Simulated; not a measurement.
Consider LaAlO3.

```
La Al O
1.0
     3.81593    0.00000    0.00000
     0.00000    3.81593    0.00000
     0.00000    0.00000    3.81593
La Al O
1 1 3
Direct
  0.50000 0.50000 0.50000
  0.00000 0.00000 0.00000
  0.00000 0.00000 0.50000
  0.00000 0.50000 0.00000
  0.50000 0.00000 0.00000
```

Space group Pm-3m; computed pressure about −12 GPa in this cell.

Theory: the program Kohn-Sham DFT of a periodic cell, LDA, JTH PAW LDA.

Question: What will maps of the valence pseudo-density and electron localisation function show?

Answer: Al–O (1.91 Å): the density is about 0.56 e/Å³ at the midpoint; the ELF peaks at about 0.85 in the valence shell of O, 0.6 Å from its nucleus, and is about 0.75 at the midpoint.
La–O (2.70 Å): ρ is about 0.25 e/Å³ halfway; the ELF is about 0.15 at the midpoint: a largely ionic contact.

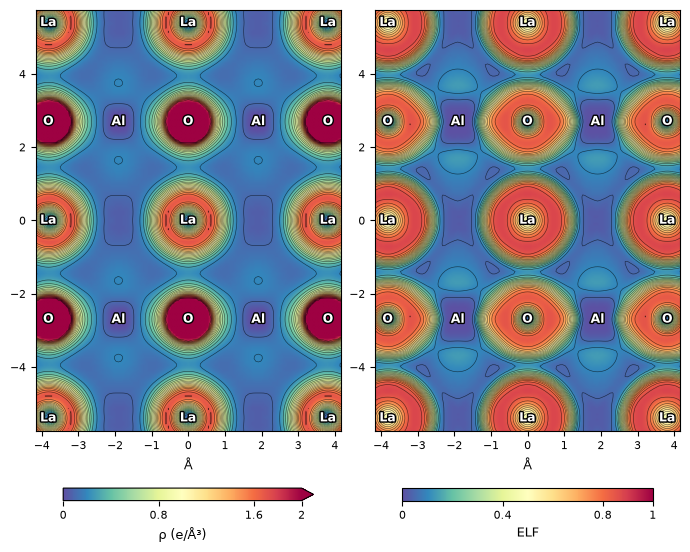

Computed valence pseudo-density and electron localisation function on the (110) plane of the conventional cell, in this order. 

Run time: the LDA band structure behind this (5 atoms in its input) took 14 s of wall time on 2 threads of Arm Neoverse V2, with a peak memory of 0.71 GiB. The host was shared, and the program was a development build.
